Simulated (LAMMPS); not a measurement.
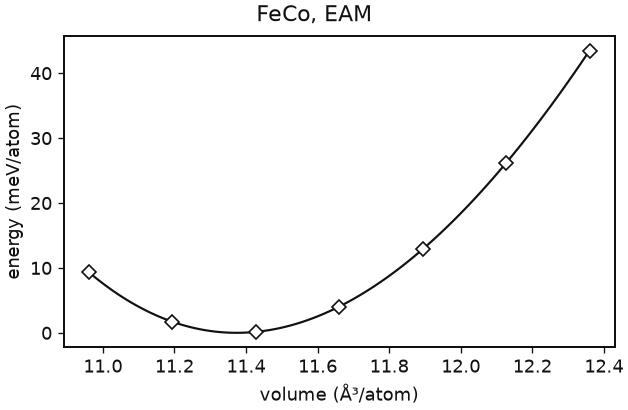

The plot gives the computed energy against volume for FeCo, space group Pm-3m (No. 221).

Structure:
```xyz
2
Lattice="2.8570 0.0000 0.0000 0.0000 2.8570 0.0000 0.0000 0.0000 2.8570" Properties=species:S:1:pos:R:3 pbc="T T T"
Co    0.0000    0.0000    0.0000
Fe    1.4285    1.4285    1.4285
```

Computed with LAMMPS 22 Jul 2025 update 4: interatomic potential or force field; energies at scaled volumes of the given cell, shape and fractions fixed unless a setting frees them, counted from the fit's minimum, third-order Birch-Murnaghan fit.

- method: EAM
- potentials: Zhou04_create_eam

From this curve and the settings, what does the calculation give for the pressure at the same points?

The pressure falls from 7.55 GPa at volume 10.96 Å³/atom to −13.21 GPa at 12.36 Å³/atom, and changes sign near 11.38 Å³/atom.

```
volume (Å³/atom)  pressure (GPa)
           10.96            7.55
           11.19            3.11
           11.43           -0.87
           11.66           -4.42
           11.89           -7.63
           12.13          -10.56
           12.36          -13.21
```

Note: cross terms by mixing rule.

Time and hardware: the LAMMPS run behind this took 0.14 s of wall time on one thread of Arm Neoverse N1. The host was shared, so the time is rough.
